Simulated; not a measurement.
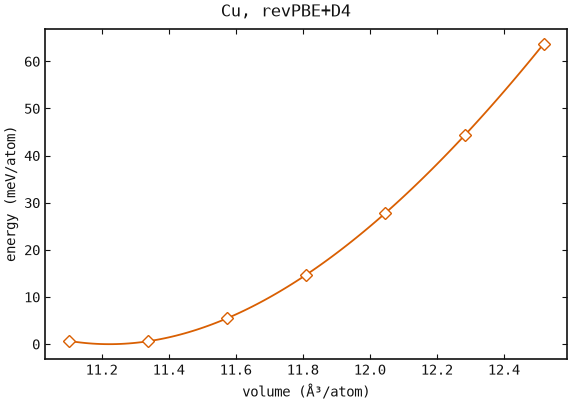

Computed with an electronic-structure code: plane-wave DFT, no spin polarisation; energies at scaled volumes of the given cell, shape and fractions fixed, counted from the fit's minimum, third-order Birch-Murnaghan fit. Level: revPBE with D4.

```csv
setting,value
k mesh,13×13×13
occupations,Fermi–Dirac
smearing width,0.05 eV
potentials,built-in PAW
wave cutoff,420 eV
density cutoff,1680 eV
```

Cell as given: a = 2.556 Å, b = 2.556 Å, c = 2.556 Å, α = 60.00°, β = 60.00°, γ = 60.00°; 1 atom.

Caption: Energy against volume for Cu, space group Fm-3m (No. 225).

A third-order Birch–Murnaghan fit gives V0 = 11.22 Å³/atom, B0 = 170 GPa and B′ = 5.1. The energy is 0.71 meV/atom at volume 11.10 Å³/atom and 63.71 meV/atom at 12.52 Å³/atom; the lowest computed point is at volume 11.34 Å³/atom (0.62 meV/atom), and no other minimum shows.

Note: the functional was run on potentials made for another functional.

Run time: the revPBE+D4 equation of state behind this needed 4.8 s (wall time) on 2 threads of Arm Neoverse V2. The host was shared with other jobs. The program was a development build.
